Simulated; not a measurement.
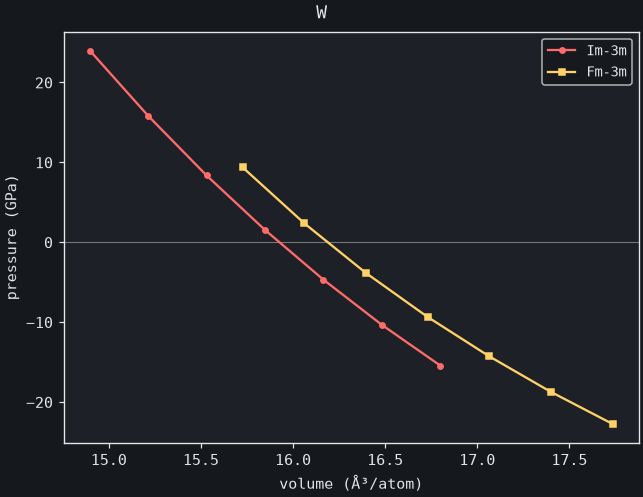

The plot gives the computed pressure against volume, with one curve for each structure, for W.

Calculation: plane-wave DFT, no spin polarisation; energies at scaled volumes of the given cell, shape and fractions fixed, counted from the fit's minimum, third-order Birch-Murnaghan fit. Level: r2SCAN.

occupations Fermi–Dirac; smearing width 0.05 eV; potentials built-in PAW; wave cutoff 500 eV; density cutoff 2000 eV.

Settings that differ: Im-3m: k mesh 12×12×12; Fm-3m: k mesh 11×11×11.

The numbers behind the figure:

Im-3m:
```tsv
volume (Å³/atom)	pressure (GPa)
14.90	24.00
15.21	15.82
15.53	8.36
15.85	1.54
16.16	-4.68
16.48	-10.33
16.80	-15.43
```

Fm-3m:
```tsv
volume (Å³/atom)	pressure (GPa)
15.73	9.36
16.06	2.36
16.40	-3.86
16.73	-9.36
17.07	-14.29
17.40	-18.74
17.73	-22.75
```

Run times: of two timed runs behind this (r2SCAN equation of state), the shorter took 7.5 s of wall time and the longer 9.1 s, on 2 threads of Arm Neoverse V1 or Arm Neoverse V2. The hosts were shared, so the times are rough. The program was a development build.
